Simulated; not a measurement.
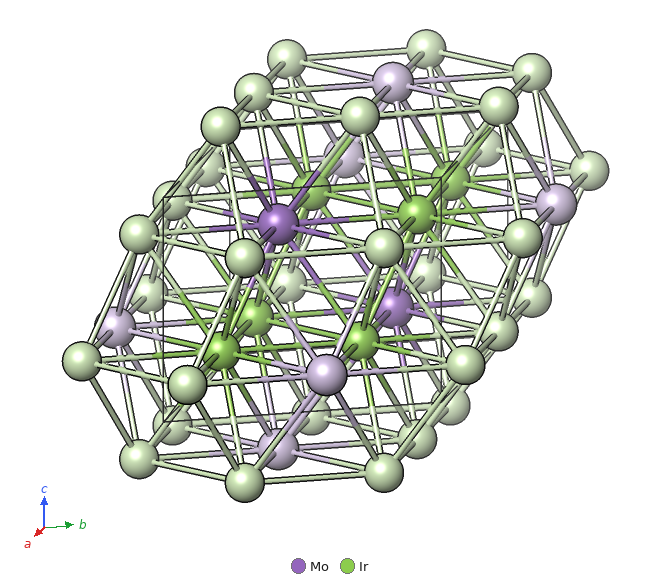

Drawn in the ball-and-stick manner and seen slightly off an axis. Atoms at the boundary of the conventional unit cell (the box) are drawn once for each face, edge or corner they touch. Every bond is drawn to its end, so some atoms lie outside the box, in fainter colours. Cell: a = 5.54 Å, b = 5.54 Å, c = 4.41 Å, α = 90.00°, β = 90.00°, γ = 120.00°.

Its origin is a structure as deposited in the Crystallography Open Database. Earlier steps of the study may have refined or changed the cell and positions. It was run through an electronic-structure code as a DFT input.

Question: What structure is drawn here?

Answer: It has the composition MoIr₃. Space group P6_3/mmc (No. 194), lattice primitive hexagonal. The cell has 8 atoms, namely 2 Mo, 6 Ir. The Mo atoms are each bonded to twelve Ir in an anticuboctahedral arrangement at about 2.7 Å. The Ir atoms are each bonded to eight Ir and four Mo in an anticuboctahedral arrangement (about 2.7 Å to Ir, 2.7 Å to Mo). The bonds build a three-dimensional framework.

Method: DFT r2SCAN, scalar-relativistic, plane waves, PAW; cutoff 500 eV, k-point mesh 12×12×8, Gaussian smearing of 0.1 eV, no spin polarisation.

Question: Does it come out as a metal, or with a gap?

Answer: No gap: in this calculation bands cross the Fermi level.

Question: Give the Bader charge of each element.

Answer: Mo +1.21 e; Ir -0.40 e.

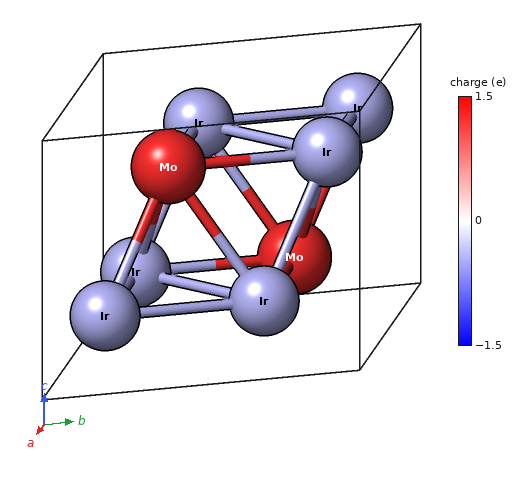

The atoms coloured by those charges. The run's cell of 8 atoms is drawn.

Question: Can this geometry be taken as optimised?

Answer: No. The largest force is 0.04 eV/Å, on Ir. The pressure is -6.3 GPa, so the cell would contract.

Timing: the r2SCAN single point behind this (8 atoms in its input) took 6.2 min (wall time) on one thread of Intel Xeon Platinum 8259CL (Skylake/Cascade Lake), with a peak memory of 1.7 GiB. The command was `dft run input.yaml --threads 1 --pin off --max-ram 2560MiB --backend cpu --events-out ev --progress --plain --runs-dir out`. The host was shared, and the program was a development build.
